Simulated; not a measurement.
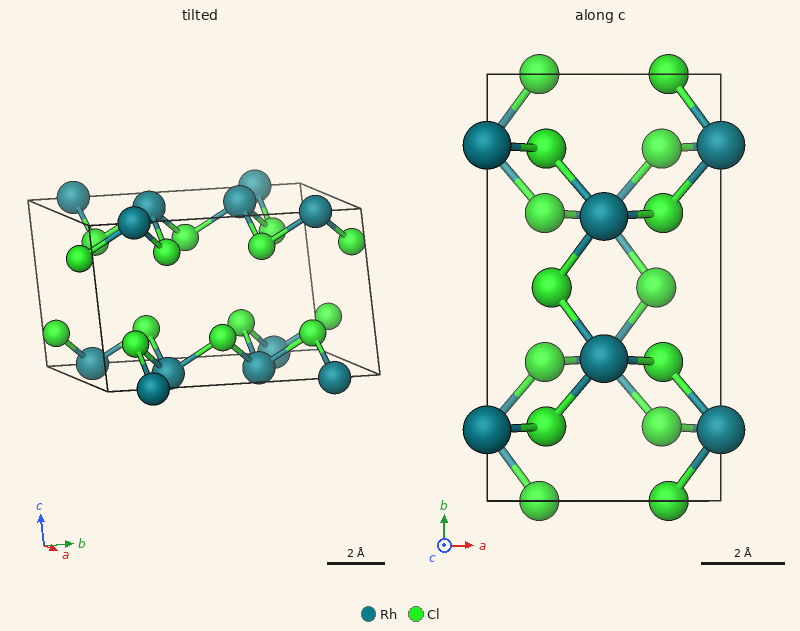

Ball-and-stick drawing of the structure, looking slightly off an axis and along the c axis. The frame is the conventional unit cell; atoms at its boundary are shown with their periodic copies.

RhCl$_{3}$, space group C2/m (No. 12), a = 5.962 Å, b = 10.329 Å, c = 5.976 Å, α = 90.00°, β = 108.31°, γ = 90.00°. The starting point was a structure listed in the Materials Project. Earlier steps of the study, as a rule a relaxation of our own, may have changed the cell and positions, so they can lie some per cent off the listed ones. A calculation with the program used it as input.

This one geometry was computed with an electronic-structure code (DFT, plane waves, PAW) at five levels of theory: PBE, r2SCAN, HSE06, PBE with spin-orbit coupling and PBE0.

**Which level gives the highest pressure at this volume, and what does that say about its equilibrium volume?**

Highest: PBE (2.4 GPa) and PBE with spin-orbit coupling (2.5 GPa), which points to the largest equilibrium volume. Lowest, with the smallest volume: HSE06 (0.3 GPa) and PBE0 (0.3 GPa). Levels within 0.5 GPa of each other can't be told apart.

**How does the band gap change with the level of theory?**

PBE with spin-orbit coupling: a gap of 1.44 eV, indirect; PBE: a gap of 1.46 eV, indirect; r2SCAN: a gap of 1.80 eV, indirect; HSE06: a gap of 3.08 eV, indirect; PBE0: a gap of 3.84 eV, indirect.

**Collect the results in a table.**

| level | cutoff (eV) | k-mesh of the run's cell | gap (eV) | pressure (GPa) |
| --- | --- | --- | --- | --- |
| PBE | 420 | 6×6×4 | 1.46 | 2.4 |
| r2SCAN | 500 | 6×6×4 | 1.80 | 1.0 |
| HSE06 | 420 | 4×4×4 | 3.08 | 0.3 |
| PBE with spin-orbit coupling | 420 | 6×6×4 | 1.44 | 2.5 |
| PBE0 | 420 | 4×4×4 | 3.84 | 0.3 |

Gaps are taken on the k-mesh, the band path or extra points of each run.

Cost: 5 timed runs behind this (inputs of 8 atoms) took 11 s to 4.1 min of wall time each (median 59 s), on 4 threads of Intel Xeon Platinum 8375C (Ice Lake). Of these: PBE band structure, 11 s; r2SCAN single point, 16 s; PBE0 single point, 4 min; HSE06 single point, 4.1 min. Launch command: `dft run input.yaml --threads 4 --pin off --max-ram 5529MiB --backend cpu --events-out ev --progress --plain --runs-dir out`. The times give a sense of scale, and aren't a controlled comparison. The hosts were shared with other jobs. The program was a development build.
